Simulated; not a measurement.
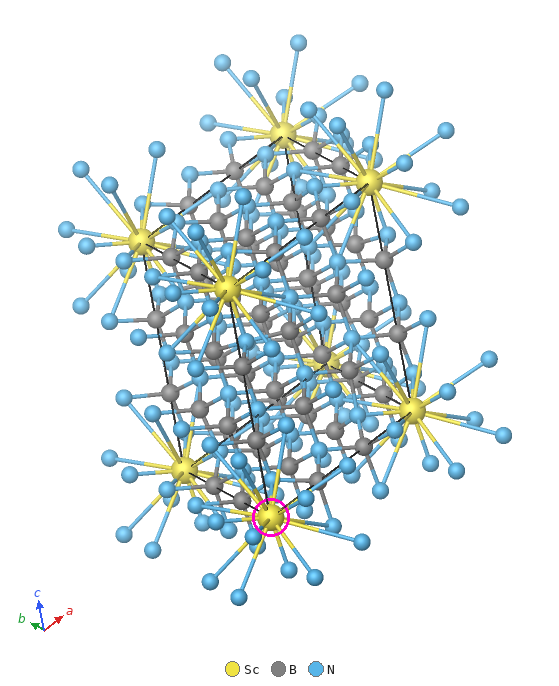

An orthographic ball-and-stick view of the structure, slightly off an axis. One simulation cell is framed, with atoms on its boundary repeated. Neighbours across the faces are drawn wherever a bond reaches them.

Unit-cell dimensions: a = 7.669 Å, b = 7.669 Å, c = 7.669 Å, α = 60.00°, β = 60.00°, γ = 60.00°.

Bonds shown: B–N up to 1.80 Å, N–Sc up to 3.13 Å (cut-off distances).

The composition is ScB26N27.

Question: What are the crystal system and the lattice centring?

Answer: Face-centred cubic.

Question: What lies around B?

Answer: Four N in a distorted tetrahedral arrangement at about 1.5 to 1.6 Å.

Question: Is the bonded network molecular, chain-like, layered or three-dimensional?

Answer: The bonds build a three-dimensional framework.

Origin of the cell: a structure as deposited in the Crystallography Open Database, repeated into a supercell with a point defect put in. The atoms were relaxed in a fixed cell with DFT, PBE, plane-wave PAW, scalar-relativistic.

At this level of theory the cell isn't at rest (compressed, at 20 GPa), so its distances can differ from those at equilibrium, the more so the softer the solid.

Cost: the run behind this (54 atoms in its input) took 2.6 min of wall time on one thread of Arm Neoverse V1, with a peak memory of 0.79 GiB. Command: `dft run input.yaml --threads 1 --pin off --max-ram 3072MiB --backend cpu --events-out ev --progress --plain --runs-dir out`. The host was shared with other jobs. The program was a development build.
